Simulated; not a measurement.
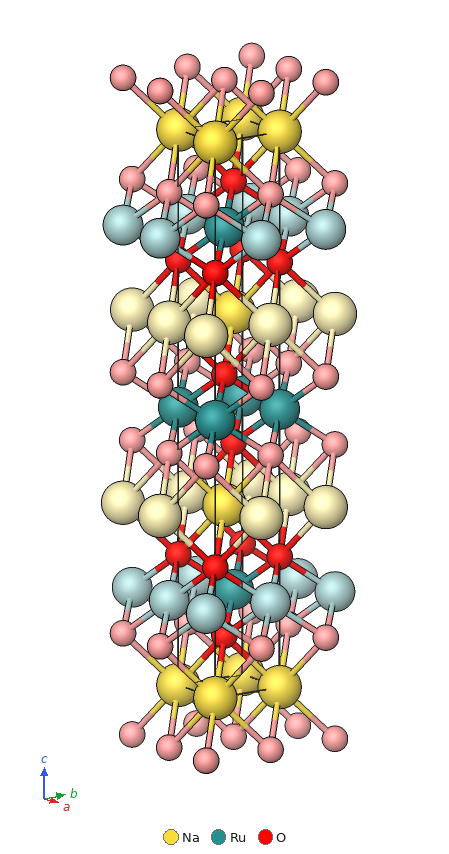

A ball-and-stick rendering, viewed slightly off an axis. Thin lines show the conventional unit cell, with boundary atoms drawn in all their periodic places. Atoms of adjacent cells appear where they bond to atoms in the box, in fainter colours.

Treated as bonds: Na–O up to 3.00 Å, O–Ru up to 2.61 Å (cut-off distances).

### Count the atoms and give the formula.

NaRuO2. The cell holds 3 Na, 3 Ru, 6 O, counting shared atoms by their share.

### Identify the Bravais lattice.

Rhombohedral (trigonal R) lattice; the crystal system is trigonal.

### State the space group and its number.

R-3m (No. 166), with Na on 3a, Ru on 3b and O on 6c.

### Which known structure type is this?

Α-NaFeO₂ type.

### How far does the bonding extend?

With all bonds counted the structure is a three-dimensional framework. Leaving out the bonds to Na, what remains is RuO2 layers parallel to (001).

Its origin is a structure as deposited in the Crystallography Open Database. Earlier steps of the study may have refined or changed the cell and positions. It was run through an electronic-structure code as a DFT input.

At this level of theory the cell isn't at rest (compressed, at 5 GPa and force components up to 0.9 eV/Å), so its distances can differ from those at equilibrium, the more so the softer the solid.

Timing: the run behind this (4 atoms in its input) took 2.4 min (wall time) on one thread (processor not recorded). The program was a development build.
